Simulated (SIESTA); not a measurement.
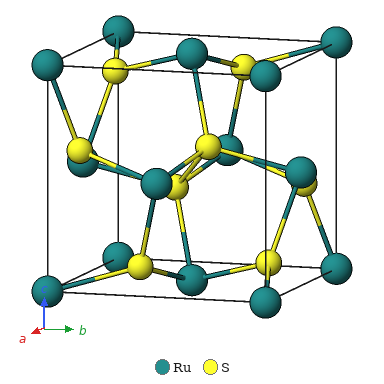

System: RuS₂, space group Pa-3 (No. 205). The picture shows the conventional cell.

Structure:
```cif
data_structure
_symmetry_space_group_name_H-M 'P 1'
_symmetry_Int_Tables_number 1
_cell_length_a 5.6106
_cell_length_b 5.6106
_cell_length_c 5.6106
_cell_angle_alpha 90.000
_cell_angle_beta 90.000
_cell_angle_gamma 90.000
_cell_volume 176.62
loop_
_atom_site_label
_atom_site_type_symbol
_atom_site_fract_x
_atom_site_fract_y
_atom_site_fract_z
_atom_site_occupancy
Ru1 Ru 0.00000 0.50000 0.50000 1
Ru2 Ru 0.50000 0.50000 0.00000 1
Ru3 Ru 0.50000 0.00000 0.50000 1
Ru4 Ru 0.00000 0.00000 0.00000 1
S1 S 0.38831 0.11169 0.88831 1
S2 S 0.11169 0.88831 0.38831 1
S3 S 0.88831 0.38831 0.11169 1
S4 S 0.61169 0.61169 0.61169 1
S5 S 0.61169 0.88831 0.11169 1
S6 S 0.88831 0.11169 0.61169 1
S7 S 0.11169 0.61169 0.88831 1
S8 S 0.38831 0.38831 0.38831 1
```

Method: DFT in numerical atomic orbitals with pseudopotentials, no spin polarisation; energies at scaled volumes of the given cell, shape and fractions fixed, counted from the fit's minimum, third-order Birch-Murnaghan fit (SIESTA 5.4.2). Level: PBE.

| setting | value |
| --- | --- |
| k mesh | 5×5×5 |
| occupations | Fermi–Dirac |
| smearing width | 0.05 eV |
| potentials | PseudoDojo 0.4 standard, converted to PSML, two zetas on semicore shells |
| program settings | basis DZP, mesh cutoff 800 Ry |

What does the calculation give for the energy and pressure against volume? The volume takes the values 13.83, 14.13, 14.42, 14.72, 15.01, 15.31, 15.60 Å³/atom.

A third-order Birch–Murnaghan fit gives V0 = 15.24 Å³/atom, B0 = 168 GPa and B′ = 4.9. The energy is 82.99 meV/atom at volume 13.83 Å³/atom and 4.20 meV/atom at 15.60 Å³/atom; the lowest computed point is at volume 15.31 Å³/atom (0.12 meV/atom). The pressure falls from 20.80 GPa at volume 13.83 Å³/atom to −3.68 GPa at 15.60 Å³/atom, and changes sign near 15.25 Å³/atom.

```
volume (Å³/atom)  energy (meV/atom)  pressure (GPa)
           13.83              82.99           20.80
           14.13              49.79           15.43
           14.42              25.92           10.67
           14.72              10.26            6.47
           15.01               1.91            2.71
           15.31               0.12           -0.68
           15.60               4.20           -3.68
```

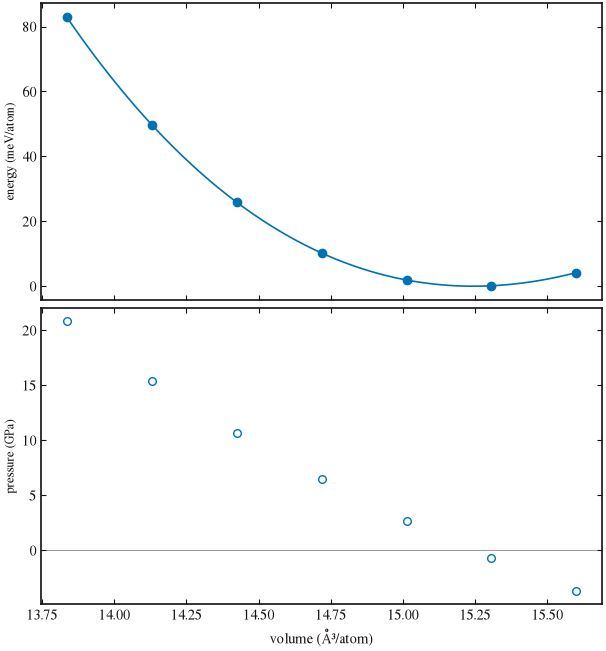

Keep in mind: mulliken charges mean little with such far-reaching orbitals; the atomic fractions, and in a volume scan the shape, are frozen while scaling, which makes layered, chain and framework solids too stiff.

Cost: the PBE equation of state behind this (12 atoms in its input) needed 28 min on one thread of Arm Neoverse V1. The host was shared with other jobs, which can slow a run.
